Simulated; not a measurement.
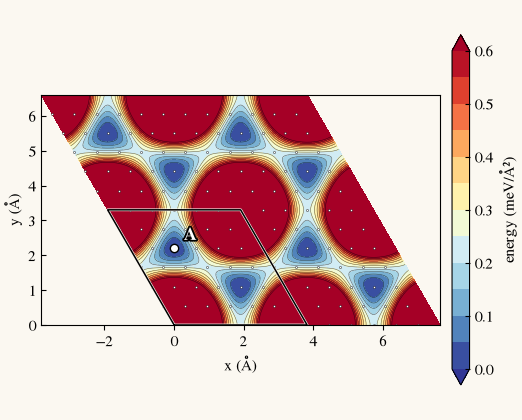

A bilayer of two YBrO sheets, the upper one turned by 180 degrees about the normal (12 atoms in the cell). The upper layer of a bilayer is slid over the lower one; relaxed at each slide: nothing; the origin of the map has Br7 above Br6; the distance between the facing planes is held at 3.63 Å. Places are given modulo a cell vector. The map is drawn in real space over the plane of the slide. Grid: 6 × 6 points; 7 points were computed and 29 follow by symmetry. Energies are in meV/Å², from the lowest grid point. At a held distance the lowest stacking need not be the one that binds best once the distance relaxes. Method: DFT PBE+D3(BJ), scalar-relativistic, plane waves, PAW. Settings: cutoff 420 eV, k-mesh 9×9×1, gaussian smearing 0.05 eV, no spin polarisation.

In the figure: filled contours, dots at the grid points, the outline of one cell of the 2 × 2 shown, one colour for all values above the top of the scale, the point A. Between grid points the surface is interpolated.

Find the lowest pass out of the well at A.

The easiest path leads from the well at (2/6, 4/6) of the cell vectors to a well of about the same depth at (4/6, 2/6) of the cell vectors. Its highest point lies about 0.24 meV/Å² above the bottom of the first well on the interpolated surface, at (3/6, 0/6) of the cell vectors. This is the barrier on the constrained surface; relaxing the other coordinates would change it.

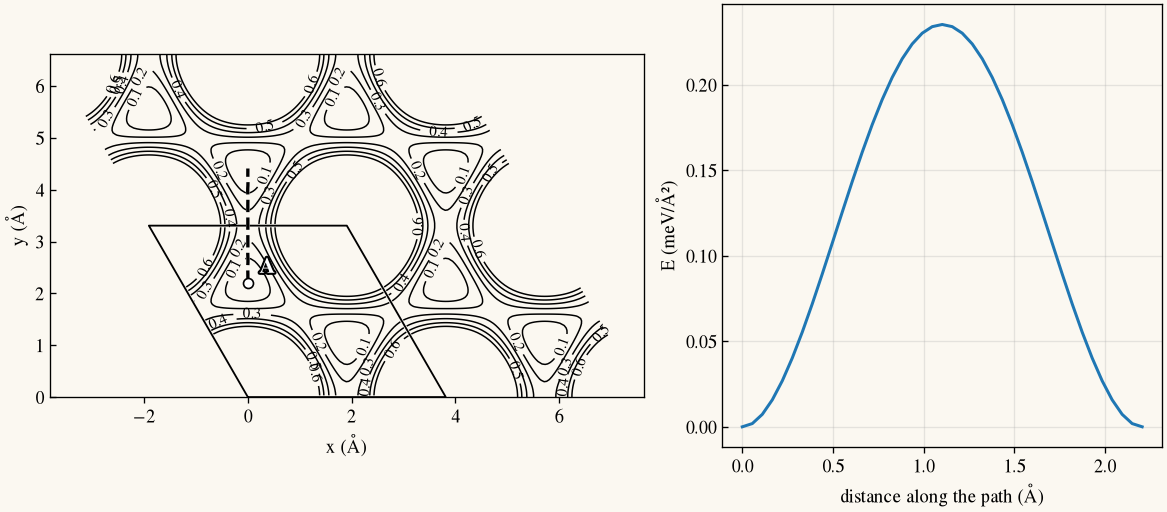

The picture shows contour lines labelled in meV/Å² (none above 0.6), a line along the lowest path, the outline of one cell of the 2 × 2 shown, the energy along the path at the right. Between grid points the surface is interpolated.

Time and hardware: the run behind this (12 atoms in its input) took 3.3 min (wall time) on one thread of AMD EPYC 9R45 (Zen 5). Command: `dft run input.yaml --threads 1 --pin off --max-ram 3072MiB --backend cpu --events-out ev --progress --plain --runs-dir out`. The host was shared with other jobs. The program was a development build.
